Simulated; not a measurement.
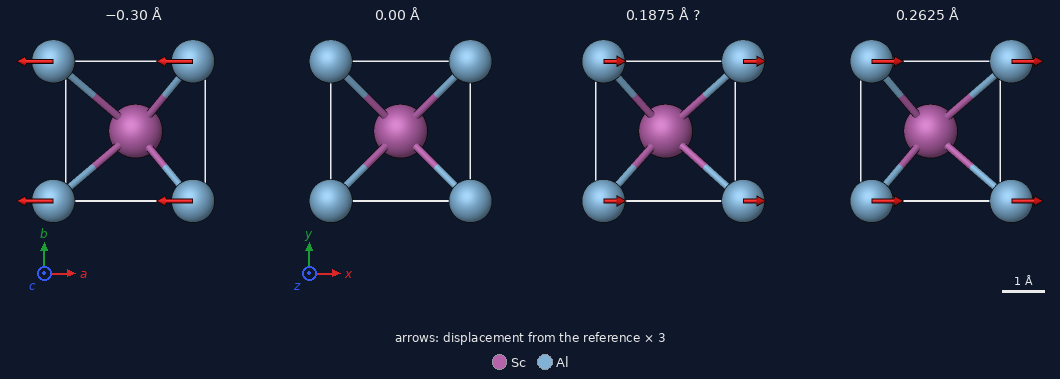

Crystalline ScAl (Pm-3m): the whole Al sublattice is shifted rigidly, along Cartesian [1 0 0], all else fixed. Style: ball-and-stick. Shown: the cell of the calculation, along the c axis. Red arrows: displacements from the reference.

Theory: DFT PBEsol, scalar-relativistic, plane waves, PAW. (plane-wave cutoff 420 eV; k-point mesh 14 × 14 × 14; occupations gaussian; smearing width 0.15 eV; no spin polarisation). Energies (free energies at the smearing named) are counted from the cell as listed in its source, which wasn't relaxed.

```json
{"displacement (Å)": "−0.3000", "ΔE (meV/cell)": "217.5"}
{"displacement (Å)": "−0.1500", "ΔE (meV/cell)": "54.5"}
{"displacement (Å)": "0.0000", "ΔE (meV/cell)": "0.0"}
{"displacement (Å)": "0.0375", "ΔE (meV/cell)": "3.4"}
{"displacement (Å)": "0.0750", "ΔE (meV/cell)": "13.6"}
{"displacement (Å)": "0.1125", "ΔE (meV/cell)": "30.7"}
{"displacement (Å)": "0.1875", "ΔE (meV/cell)": "?"}
{"displacement (Å)": "0.2250", "ΔE (meV/cell)": "122.6"}
{"displacement (Å)": "0.2625", "ΔE (meV/cell)": "166.7"}
```

Question: One row is withheld. What is its energy?

Answer: A straight line between the two neighbours gives 92.0 meV/cell. A cubic through the four nearest rows (0.0750, 0.1125, 0.2250, 0.2625) gives, with Lagrange weights, (−0.2000)(13.6) + (0.5000)(30.7) + (1.0000)(122.6) + (−0.3000)(166.7) = 85.2 meV/cell. The calculation gives 85.2 meV/cell, so the cubic is right to the digits shown and the straight line 6.8 meV/cell too high, as the curve bends upwards here.

The whole profile:

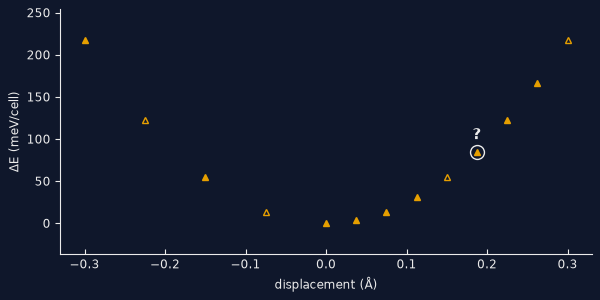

Time and hardware: 8 of the runs behind this (PBEsol single point; inputs of 2 atoms) took 8.2 to 14 s of wall time each (median 10 s), on one thread of Arm Neoverse V1 or Intel Xeon at 2.5 GHz (Skylake/Cascade Lake). Launch command: `dft run input.yaml --threads 1 --pin off --max-ram 2560MiB --backend cpu --events-out ev --progress --plain --runs-dir out`. The hosts were shared with other jobs. The program was a development build.
